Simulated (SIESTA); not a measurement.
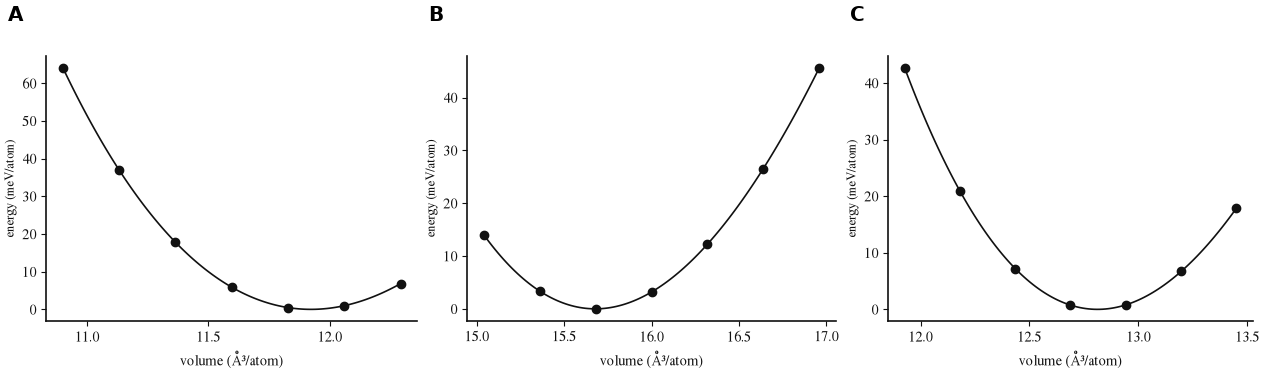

Each panel shows the energy against volume for one of these solids: KTaO₃, Pm-3m (No. 221); Ti₂O, P-3m1 (No. 164); Ti₂Pd, I4/mmm (No. 139).

How it was computed, with SIESTA 5.4.2: DFT in numerical atomic orbitals with pseudopotentials, no spin polarisation; energies at scaled volumes of the given cell, shape and fractions fixed, counted from the fit's minimum, third-order Birch-Murnaghan fit. Level: PBEsol.

Which panel belongs to which solid?

Answer. A is Ti₂O (energy from 0.47 meV/atom to 64.11 meV/atom, V0 11.92 Å³/atom, B0 201 GPa); B is Ti₂Pd (energy from −0.01 meV/atom to 45.67 meV/atom, V0 15.68 Å³/atom, B0 161 GPa); C is KTaO₃ (energy from 0.77 meV/atom to 42.68 meV/atom, V0 12.81 Å³/atom, B0 197 GPa).

For KTaO₃, limits of the calculation: mulliken charges of long orbitals; short basis over semicore shells.

For Ti₂O, limits of the calculation: mulliken charges of long orbitals; the atomic fractions, and in a volume scan the shape, are frozen while scaling, which makes layered, chain and framework solids too stiff.

For Ti₂Pd, limits of the calculation: mulliken charges of long orbitals; the atomic fractions, and in a volume scan the shape, are frozen while scaling, which makes layered, chain and framework solids too stiff.

Run times: 3 timed runs behind this (PBEsol equation of state; inputs of 3 to 5 atoms) needed 9.5 to 26 min of wall time each, on one thread of Arm Neoverse V2 or Intel Xeon 6975P-C (Granite Rapids). The hosts were shared with other jobs.
